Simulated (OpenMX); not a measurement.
Input

```
System.CurrrentDirectory             ./
System.Name                          PtS
DATA.PATH                            ./DFT_DATA13
level.of.stdout                      1
level.of.fileout                     1
Species.Number                       2
<Definition.of.Atomic.Species
  Pt  Pt7.0-s3p2d2           Pt_CA13
  S   S7.0-s2p2d1            S_CA13
Definition.of.Atomic.Species>

Atoms.Number                         4
Atoms.SpeciesAndCoordinates.Unit     AU
<Atoms.SpeciesAndCoordinates
    1  Pt    0.0009707256    3.2829213958   -0.0137310470   8.000  8.000
    2  Pt    3.3289020928    0.0317830095    5.7891272977   8.000  8.000
    3  S    -0.0181004008    0.0108562783    2.8455398814   3.000  3.000
    4  S     0.0104732709    0.0233700541    8.6482248543   3.000  3.000
Atoms.SpeciesAndCoordinates>

Atoms.UnitVectors.Unit               AU
<Atoms.UnitVectors
     6.6035756227    0.0000000000    0.0000000000
     0.0000000000    6.6035756227    0.0000000000
     0.0000000000    0.0000000000   11.5581203498
Atoms.UnitVectors>

scf.XcType                           LDA
scf.SpinPolarization                 off
scf.ElectronicTemperature            75.0
scf.energycutoff                     400.0
scf.maxIter                          100
scf.EigenvalueSolver                 band
scf.Kgrid                            7 7 5
scf.Mixing.Type                      rmm-diisk
scf.Init.Mixing.Weight               0.05
scf.Min.Mixing.Weight                0.001
scf.Max.Mixing.Weight                0.3
scf.Mixing.History                   25
scf.Mixing.StartPulay                8
scf.criterion                        1.0e-8
scf.stress.tensor                    on
MD.Type                              nomd
```

Run with:

```sh
openmx PtS.dat -nt 1 > PtS.std
```

Below, planes, directions and counts refer to the conventional cell (a = 3.49 Å, b = 3.49 Å, c = 6.12 Å, α = 90.00°, β = 90.00°, γ = 90.00°).

Space group P1; a structure from a database of computed crystals, not necessarily the ambient phase; changed on purpose from its base cell (scf.ElectronicTemperature = 75.0; atoms moved at random by about 0.02 A); not relaxed (largest force 0.6 eV/Å).

Theory: OpenMX, Kohn-Sham DFT of a periodic cell, LDA, OpenMX 2013 LDA set.

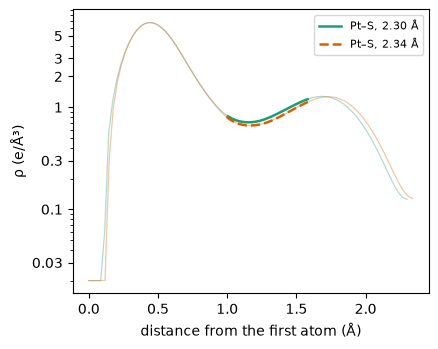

PtS. Valence electron density along straight lines between neighbouring atoms. Thin, pale parts lie inside the atomic spheres.

The density is the valence pseudo-density of a pseudopotential calculation; it isn't the true density close to the nuclei.

What can be read from the curves?

Answer. Pt–S (2.30 Å): the density is about 0.71 e/Å³ at the midpoint.
Pt–S (2.34 Å): ρ is about 0.66 e/Å³ halfway.

The OpenMX run behind this took 5 min (wall time) on one thread of Intel Xeon Platinum 8259CL (Skylake/Cascade Lake). The host was shared with other jobs, which can slow a run.
